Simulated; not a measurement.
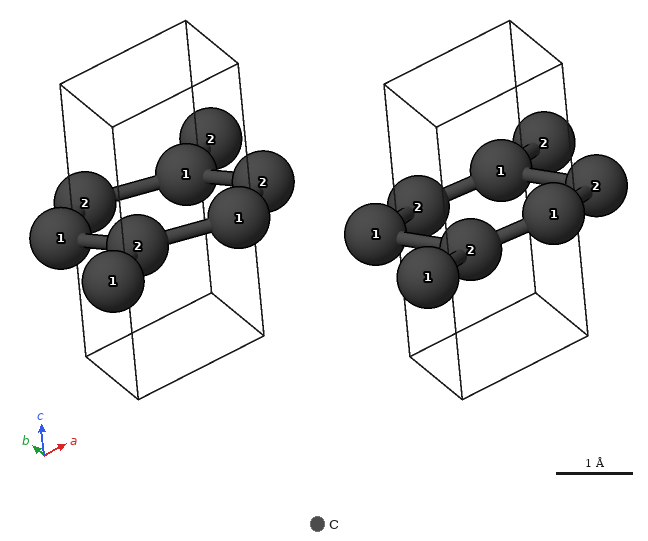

Two geometries of solid C (set up in P-1), drawn at one scale. One is the start of a relaxation, the other its converged end. A ball-and-stick model of the cell of the calculation, reduced to other axes, seen slightly off an axis. Lengths and directions refer to the drawn axes.

Computed with Kohn-Sham DFT of a periodic cell, PBE, built-in PAW. Set-up: plane-wave cutoff 420 eV; k-point mesh 13 × 13 × 13; occupations fermi-dirac; smearing width 0.05 eV; no spin polarisation; atoms relaxed in a fixed cell; force threshold 0.01 eV/Å; at most 40 steps.

### Which geometry has the lower energy?

The left one is the relaxed one. The run lets the atoms move in a fixed cell, from this start: strain = 0.02; all atoms moved at random, sigma 0.15 A a component. The cell is held at a strain of 2.0 % (one member of a series). The largest moves, 0.15 Å, are those of C1 and C2. C1 goes along [2 0 −1]. The cell doesn't change. Some distances before and after: C1–C2 1.202 → 1.418 Å, C1–C2 (another image) 1.595 → 1.410 Å, C1–C2 (another image) 1.527 → 1.426 Å. Bond angles that change, for instance: C2–C1–C2 103.8° → 120.0°, C2–C1–C2 130.1° → 121.1°. The space group stays P-1 (No. 2). Over 3 accepted moves (4 points after the start) the energy falls by 1002 meV per atom. Largest force component: 15 eV/Å at the start, 0.0021 eV/Å at the end. 1 step only repeated the SCF at the same geometry. The run took 51 s on 2 threads of Intel(R) Xeon(R) Processor @ 2.50GHz (Skylake/Cascade Lake) (shared host), peak memory 0.51 GiB.
